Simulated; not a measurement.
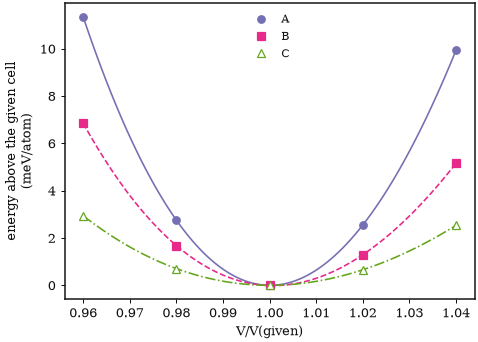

The plot gives the computed energy above the given cell against V/V(given), with one curve for each compound, for AlN, InTe and NaCl (all in space group Fm-3m (No. 225)). The labels are replaced by letters.

Calculation: plane-wave density functional theory, PAW datasets, Gaussian smearing 0.05 eV: equation of state, the given cell scaled in volume with shape and atoms relaxed at each volume (as far as symmetry leaves them free); third-order Birch-Murnaghan fit. Level: PBE, no spin polarisation.

PAW set soft_2; wave cutoff 420 eV.

> Which letter stands for which compound?

A: AlN; B: InTe; C: NaCl.

Timing: 15 of the runs behind this (PBE single point) took 0.4 to 8.8 s of wall time each (median 0.87 s), on 2 to 4 threads of Arm Neoverse V1 or Arm Neoverse V2. Shared hosts; development build.
